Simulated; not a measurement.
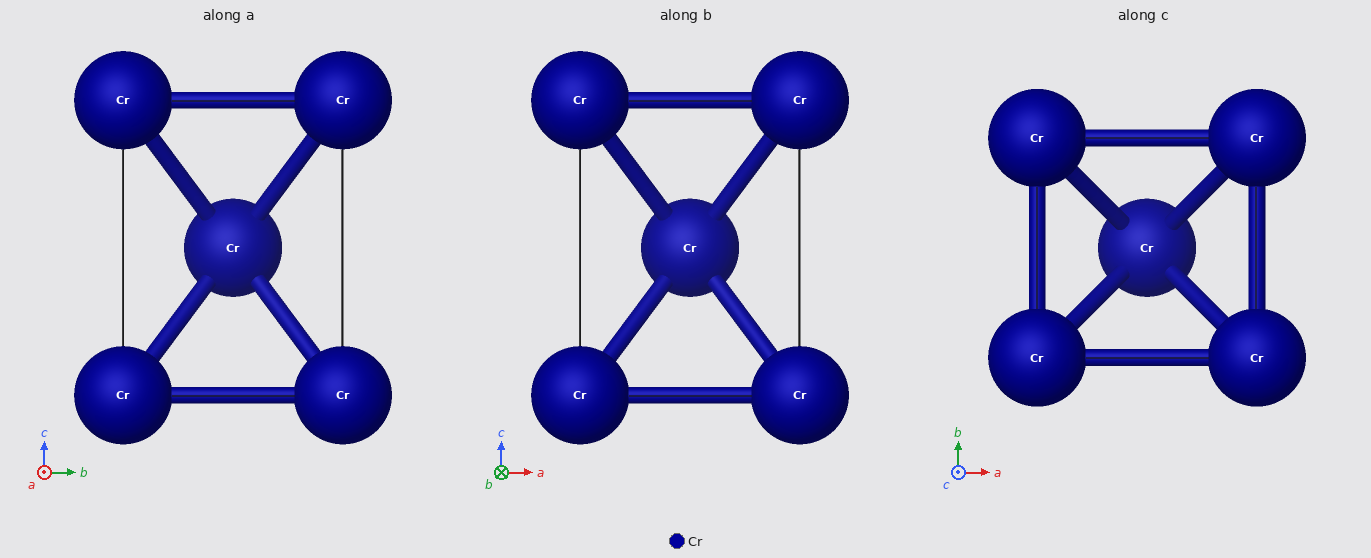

Ball-and-stick drawing of the structure, looking along the a axis, along the b axis and along the c axis. Atoms at the boundary of the conventional unit cell (the box) are drawn once for each face, edge or corner they touch.

Cell: a = 2.602 Å, b = 2.602 Å, c = 3.496 Å, α = 90.00°, β = 90.00°, γ = 90.00°.

The bonds drawn are Cr–Cr up to 2.84 Å (cut-off distances).

The composition is Cr.

Identify the Bravais lattice.

Answer. Body-centred tetragonal.

Name the space group.

Answer. I4/mmm (No. 139), with Cr on 2a.

How do the bonded atoms link up through the crystal?

Answer. The bonds build a three-dimensional framework.

The initial geometry was a structure as deposited in the Crystallography Open Database. The cell was then strained or its atoms displaced on purpose. The program was used for an electronic-structure calculation on it.

At this level of theory the cell isn't at rest (stretched, at -8 GPa), so its distances can differ from those at equilibrium, the more so the softer the solid.

The PBEsol single point behind this took 11 s (wall time) on one thread (processor not recorded). Launch command: `dft run input.yaml --threads 1 --pin off --max-ram 1228MiB --backend cpu --events-out ev --progress --plain --runs-dir out`. The program was a development build.
